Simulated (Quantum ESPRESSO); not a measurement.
MoS2: relaxation of cell and atoms (part 1 of 3)

- system: MoS2 (P-6m2, 3 atoms in the cell)
- method: Kohn-Sham DFT of a periodic cell, PBEsol, GBRV 1.5 PBEsol (Quantum ESPRESSO 7.5)

The structure derives from a Materials Project entry. The run did not end well.

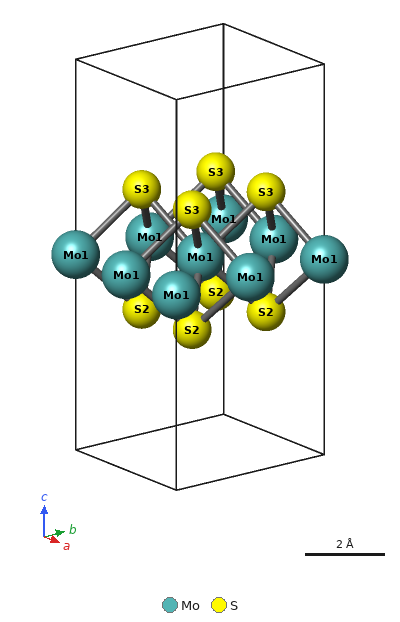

**Figure 1.** The structure (ball-and-stick view of the 2 × 2 repeat of the cell, with the vacuum cut short, seen slightly off an axis; atoms are numbered from 1 in the order of the input). An atom can appear more than once, as a periodic image. Near neighbours in the periodic cell (some may lie outside the picture): Mo has 6 S at 2.41 Å; S has 3 Mo at 2.41 Å.

### Input
```
&CONTROL
  calculation = 'vc-relax'
  prefix = 'pwscf'
  outdir = './tmp'
  pseudo_dir = './pseudo'
  tprnfor = .true.
  tstress = .true.
  disk_io = 'low'
  nstep = 40
  forc_conv_thr = 0.0004
  etot_conv_thr = 1d-05
/
&SYSTEM
  ibrav = 0
  A = 3.18412608
  nat = 3
  ntyp = 2
  ecutwfc = 52
  ecutrho = 414
  nbnd = 20
  occupations = 'smearing'
  smearing = 'fd'
  degauss = 0.00367493
/
&ELECTRONS
  conv_thr = 6d-10
  electron_maxstep = 120
  mixing_beta = 0.5
/
&IONS
  ion_dynamics = 'bfgs'
/
&CELL
  cell_dynamics = 'bfgs'
  press = 100
  press_conv_thr = 0.3
/
ATOMIC_SPECIES
Mo    95.9500 mo_pbesol_v1.uspp.F.UPF
S     32.0600 s_pbesol_v1.4.uspp.F.UPF
CELL_PARAMETERS alat
   1.0000000007    0.0000000000    0.0000000000
  -0.5000000003    0.8660254044    0.0000000000
   0.0000000000    0.0000000000    5.4440683297
ATOMIC_POSITIONS alat
Mo     0.0000000000    0.0000000000    0.0000000000
S      0.0000000000    0.5773502696    4.9568624316
S      0.0000000000    0.5773502696    0.4872058982
K_POINTS automatic
10 10 2 0 0 0
```

Launched with:
```bash
OMP_NUM_THREADS=1 mpirun -n 2 pw.x -nk 2 -in pw.in > pw.out
```

### What the program printed
```
This program is part of the open-source Quantum ESPRESSO suite
     for quantum simulation of materials; please cite
         "P. Giannozzi et al., J. Phys.:Condens. Matter 21 395502 (2009);
         "P. Giannozzi et al., J. Phys.:Condens. Matter 29 465901 (2017);
         "P. Giannozzi et al., J. Chem. Phys. 152 154105 (2020);
          URL
     in publications or presentations arising from this work. More details at

     Message from routine setup:
     using ibrav=0 with symmetry is DISCOURAGED, use correct ibrav instead

     K-points division:     npool     =       2
     Subspace diagonalization in iterative solution of the eigenvalue problem:
     a serial algorithm will be used

     G-vector sticks info
     --------------------
     sticks:   dense  smooth     PW     G-vecs:    dense   smooth      PW
     Sum        1039     511    151               146259    51949    8415

     Using Slab Decomposition

     bravais-lattice index     =            0
     lattice parameter (alat)  =       6.0171  a.u.
     unit-cell volume          =    1027.1209 (a.u.)^3
     number of atoms/cell      =            3
     number of atomic types    =            2
     number of electrons       =        26.00
     number of Kohn-Sham states=           20
     kinetic-energy cutoff     =      52.0000  Ry
     charge density cutoff     =     414.0000  Ry
     scf convergence threshold =      6.0E-10
     mixing beta               =       0.5000
     number of iterations used =            8  plain     mixing
     energy convergence thresh.=      1.0E-05
     force convergence thresh. =      4.0E-04
     press convergence thresh. =      3.0E-01
     Exchange-correlation= SLA  PW   PSX  PSC
                           (   1   4  10   8   0   0   0)
     nstep                     =           40

     celldm(1)=   6.017126  celldm(2)=   0.000000  celldm(3)=   0.000000
     celldm(4)=   0.000000  celldm(5)=   0.000000  celldm(6)=   0.000000

     crystal axes: (cart. coord. in units of alat)
               a(1) = (   1.000000   0.000000   0.000000 )
               a(2) = (  -0.500000   0.866025   0.000000 )
               a(3) = (   0.000000   0.000000   5.444068 )

     reciprocal axes: (cart. coord. in units 2 pi/alat)
               b(1) = (  1.000000  0.577350 -0.000000 )
               b(2) = (  0.000000  1.154701  0.000000 )
               b(3) = (  0.000000 -0.000000  0.183686 )

     PseudoPot. # 1 for Mo read from file:
     mo_pbesol_v1.uspp.F.UPF
     Pseudo is Ultrasoft + core correction, Zval = 14.0
     Generated by new atomic code, or converted to UPF format
     Using radial grid of  889 points,  6 beta functions with:
                l(1) =   0
                l(2) =   0
                l(3) =   1
                l(4) =   1
                l(5) =   2
                l(6) =   2
     Q(r) pseudized with  6 coefficients,  rinner =    1.000   1.000   1.000
                                                       1.000   1.000

     PseudoPot. # 2 for S  read from file:
     s_pbesol_v1.4.uspp.F.UPF
     Pseudo is Ultrasoft + core correction, Zval =  6.0
     Generated by new atomic code, or converted to UPF format
     Using radial grid of  907 points,  6 beta functions with:
                l(1) =   0
                l(2) =   0
                l(3) =   1
                l(4) =   1
                l(5) =   2
                l(6) =   2
     Q(r) pseudized with  8 coefficients,  rinner =    1.300   1.300   1.300
                                                       1.300   1.300

     atomic species   valence    mass     pseudopotential
     Mo               14.00    95.95000     Mo( 1.00)
     S                 6.00    32.06000     S ( 1.00)

     12 Sym. Ops. (no inversion) found

   Cartesian axes

     site n.     atom                  positions (alat units)
         1        Mo     tau(   1) = (   0.0000000   0.0000000   0.0000000  )
         2        S      tau(   2) = (   0.0000000   0.5773503   4.9568624  )
         3        S      tau(   3) = (   0.0000000   0.5773503   0.4872059  )

     number of k points=    28  Fermi-Dirac smearing, width (Ry)=  0.0037
                       cart. coord. in units 2pi/alat
        k(    1) = (   0.0000000   0.0000000   0.0000000), wk =   0.0100000
        k(    2) = (   0.0000000   0.0000000  -0.0918431), wk =   0.0100000
        k(    3) = (   0.0000000   0.1154701   0.0000000), wk =   0.0600000
        k(    4) = (   0.0000000   0.1154701  -0.0918431), wk =   0.0600000
        k(    5) = (   0.0000000   0.2309401   0.0000000), wk =   0.0600000
        k(    6) = (   0.0000000   0.2309401  -0.0918431), wk =   0.0600000
        k(    7) = (   0.0000000   0.3464102   0.0000000), wk =   0.0600000
        k(    8) = (   0.0000000   0.3464102  -0.0918431), wk =   0.0600000
        k(    9) = (   0.0000000   0.4618802   0.0000000), wk =   0.0600000
        k(   10) = (   0.0000000   0.4618802  -0.0918431), wk =   0.0600000
        k(   11) = (   0.0000000  -0.5773503   0.0000000), wk =   0.0300000
        k(   12) = (   0.0000000  -0.5773503  -0.0918431), wk =   0.0300000
        k(   13) = (   0.1000000   0.1732051   0.0000000), wk =   0.0600000
        k(   14) = (   0.1000000   0.1732051  -0.0918431), wk =   0.0600000
        k(   15) = (   0.1000000   0.2886751   0.0000000), wk =   0.1200000
        k(   16) = (   0.1000000   0.2886751  -0.0918431), wk =   0.1200000
        k(   17) = (   0.1000000   0.4041452   0.0000000), wk =   0.1200000
        k(   18) = (   0.1000000   0.4041452  -0.0918431), wk =   0.1200000
        k(   19) = (   0.1000000   0.5196152   0.0000000), wk =   0.1200000
        k(   20) = (   0.1000000   0.5196152  -0.0918431), wk =   0.1200000
        k(   21) = (   0.2000000   0.3464102   0.0000000), wk =   0.0600000
        k(   22) = (   0.2000000   0.3464102  -0.0918431), wk =   0.0600000
        k(   23) = (   0.2000000   0.4618802   0.0000000), wk =   0.1200000
        k(   24) = (   0.2000000   0.4618802  -0.0918431), wk =   0.1200000
        k(   25) = (   0.2000000   0.5773503   0.0000000), wk =   0.0600000
        k(   26) = (   0.2000000   0.5773503  -0.0918431), wk =   0.0600000
        k(   27) = (   0.3000000   0.5196152   0.0000000), wk =   0.0600000
        k(   28) = (   0.3000000   0.5196152  -0.0918431), wk =   0.0600000

     Dense  grid:   146259 G-vectors     FFT dimensions: (  40,  40, 216)

     Smooth grid:    51949 G-vectors     FFT dimensions: (  27,  27, 160)

     Initial potential from superposition of free atoms

     starting charge      25.9990, renormalised to      26.0000

     negative rho (up, down):  1.346E-04 0.000E+00
     Starting wfcs are   21 randomized atomic wfcs

     Self-consistent Calculation

     iteration #  1     ecut=    52.00 Ry     beta= 0.50
     Davidson diagonalization with overlap
     ethr =  1.00E-02,  avg # of iterations =  5.9

     Threshold (ethr) on eigenvalues was too large:
     Diagonalizing with lowered threshold

     Davidson diagonalization with overlap
     ethr =  3.54E-04,  avg # of iterations =  5.1

     negative rho (up, down):  1.549E-04 0.000E+00

     total energy              =    -187.54308793 Ry
     estimated scf accuracy    <       0.11265058 Ry

     iteration #  2     ecut=    52.00 Ry     beta= 0.50
     Davidson diagonalization with overlap
     ethr =  4.33E-04,  avg # of iterations =  6.4

     negative rho (up, down):  1.626E-04 0.000E+00

     total energy              =    -187.54421585 Ry
     estimated scf accuracy    <       0.12171572 Ry

     iteration #  3     ecut=    52.00 Ry     beta= 0.50
     Davidson diagonalization with overlap
     ethr =  4.33E-04,  avg # of iterations =  2.3

     negative rho (up, down):  1.656E-04 0.000E+00

     total energy              =    -187.56863215 Ry
     estimated scf accuracy    <       0.03516142 Ry

     iteration #  4     ecut=    52.00 Ry     beta= 0.50
     Davidson diagonalization with overlap
     ethr =  1.35E-04,  avg # of iterations =  1.4

     negative rho (up, down):  1.688E-04 0.000E+00

     total energy              =    -187.57293871 Ry
     estimated scf accuracy    <       0.00072256 Ry

     iteration #  5     ecut=    52.00 Ry     beta= 0.50
     Davidson diagonalization with overlap
     ethr =  2.78E-06,  avg # of iterations =  9.4

     negative rho (up, down):  1.704E-04 0.000E+00

     total energy              =    -187.57306118 Ry
     estimated scf accuracy    <       0.00005423 Ry

     iteration #  6     ecut=    52.00 Ry     beta= 0.50
     Davidson diagonalization with overlap
     ethr =  2.09E-07,  avg # of iterations =  2.5

     negative rho (up, down):  1.711E-04 0.000E+00

     total energy              =    -187.57307766 Ry
     estimated scf accuracy    <       0.00000235 Ry

     iteration #  7     ecut=    52.00 Ry     beta= 0.50
     Davidson diagonalization with overlap
     ethr =  9.02E-09,  avg # of iterations =  4.6

     negative rho (up, down):  1.714E-04 0.000E+00

     total energy              =    -187.57307964 Ry
     estimated scf accuracy    <       0.00000014 Ry

     iteration #  8     ecut=    52.00 Ry     beta= 0.50
     Davidson diagonalization with overlap
     ethr =  5.25E-10,  avg # of iterations =  2.8

     negative rho (up, down):  1.715E-04 0.000E+00

     total energy              =    -187.57307969 Ry
     estimated scf accuracy    <       0.00000001 Ry

     iteration #  9     ecut=    52.00 Ry     beta= 0.50
     Davidson diagonalization with overlap
     ethr =  4.98E-11,  avg # of iterations =  3.0

     negative rho (up, down):  1.717E-04 0.000E+00

     End of self-consistent calculation

          k = 0.0000 0.0000 0.0000 (  6387 PWs)   bands (ev):

   -61.0593 -35.2279 -35.0174 -35.0174 -14.3747 -13.0159  -5.9265  -2.9464
    -2.9464  -2.0022  -1.8186  -1.8186  -0.2313   2.4931   2.4931   2.7867
     2.7867   5.0817   5.4893   5.7781

          k = 0.0000 0.0000-0.0918 (  6460 PWs)   bands (ev):

   -61.0593 -35.2280 -35.0175 -35.0175 -14.3747 -13.0159  -5.9265  -2.9464
    -2.9464  -2.0022  -1.8186  -1.8186  -0.2313   2.4931   2.4931   2.7867
     2.7867   5.1849   5.2655   5.9386

          k = 0.0000 0.1155 0.0000 (  6450 PWs)   bands (ev):

   -61.0557 -35.2207 -35.0543 -35.0258 -14.2265 -12.9567  -5.7614  -3.2658
    -2.7917  -2.6708  -2.0476  -1.3770  -0.3174   2.3180   2.4106   2.6193
     2.7498   5.3219   5.6820   6.3098

          k = 0.0000 0.1155-0.0918 (  6448 PWs)   bands (ev):

   -61.0557 -35.2207 -35.0543 -35.0258 -14.2265 -12.9567  -5.7614  -3.2658
    -2.7917  -2.6708  -2.0476  -1.3770  -0.3174   2.3180   2.4106   2.6193
     2.7498   5.3810   5.5517   6.5459

          k = 0.0000 0.2309 0.0000 (  6490 PWs)   bands (ev):

   -61.0463 -35.2018 -35.1498 -35.0477 -13.8161 -12.7932  -5.3998  -3.9043
    -3.4666  -2.5427  -2.3743  -1.3886  -0.7058   1.9728   2.2681   2.3878
     3.2839   5.8956   6.2340   6.9796

          k = 0.0000 0.2309-0.0918 (  6504 PWs)   bands (ev):

   -61.0463 -35.2018 -35.1498 -35.0477 -13.8161 -12.7932  -5.3998  -3.9043
    -3.4666  -2.5428  -2.3743  -1.3886  -0.7058   1.9728   2.2681   2.3878
     3.2839   5.9555   6.1131   7.1757

          k = 0.0000 0.3464 0.0000 (  6510 PWs)   bands (ev):

   -61.0346 -35.2659 -35.1782 -35.0745 -13.2489 -12.5703  -5.4229  -4.2384
    -4.1858  -3.0303  -1.8419  -1.7406  -1.1998   1.9937   2.0092   2.9276
     3.7504   6.7019   7.0248   7.6238

          k = 0.0000 0.3464-0.0918 (  6514 PWs)   bands (ev):

   -61.0346 -35.2659 -35.1783 -35.0745 -13.2489 -12.5703  -5.4229  -4.2384
    -4.1858  -3.0303  -1.8419  -1.7406  -1.1998   1.9937   2.0092   2.9276
     3.7504   6.8152   6.8420   7.8760

          k = 0.0000 0.4619 0.0000 (  6506 PWs)   bands (ev):

   -61.0252 -35.3583 -35.1591 -35.0962 -12.7173 -12.3685  -5.8701  -4.8401
    -4.2609  -3.3633  -2.0100  -1.4195  -1.1381   1.9297   2.2948   3.4300
     4.0131   6.5169   7.4383   7.5806

          k = 0.0000 0.4619-0.0918 (  6522 PWs)   bands (ev):

   -61.0252 -35.3583 -35.1591 -35.0962 -12.7173 -12.3685  -5.8701  -4.8401
    -4.2609  -3.3633  -2.0100  -1.4195  -1.1381   1.9297   2.2948   3.4300
     4.0131   6.5175   7.4317   7.5979

          k = 0.0000-0.5774 0.0000 (  6530 PWs)   bands (ev):

   -61.0215 -35.3932 -35.1518 -35.1044 -12.4889 -12.2850  -6.0885  -5.0718
    -4.3629  -3.4798  -2.0968  -1.2687  -0.9143   1.9586   2.4840   3.5948
     4.0916   5.8166   7.5314   7.9514

          k = 0.0000-0.5774-0.0918 (  6504 PWs)   bands (ev):

   -61.0215 -35.3932 -35.1518 -35.1044 -12.4889 -12.2850  -6.0885  -5.0718
    -4.3629  -3.4798  -2.0968  -1.2687  -0.9143   1.9586   2.4840   3.5948
     4.0916   5.8166   7.5313   7.9523

          k = 0.1000 0.1732 0.0000 (  6473 PWs)   bands (ev):

   -61.0492 -35.2077 -35.1178 -35.0436 -13.9469 -12.8450  -5.4860  -3.7311
    -3.1727  -2.5910  -2.5260  -1.1819  -0.5593   2.0311   2.1827   2.3501
     3.2150   5.7213   6.0567   6.8431

          k = 0.1000 0.1732-0.0918 (  6460 PWs)   bands (ev):

   -61.0492 -35.2076 -35.1178 -35.0436 -13.9469 -12.8449  -5.4860  -3.7311
    -3.1727  -2.5910  -2.5260  -1.1819  -0.5593   2.0311   2.1827   2.3501
     3.2150   5.7675   5.9590   7.0084

          k = 0.1000 0.2887 0.0000 (  6486 PWs)   bands (ev):
```

The PBEsol cell relaxation behind this (3 atoms in its input) was stopped at its time limit after 18 min of wall time on 2 MPI ranks of Arm Neoverse V2. The host was shared, so the time is rough.
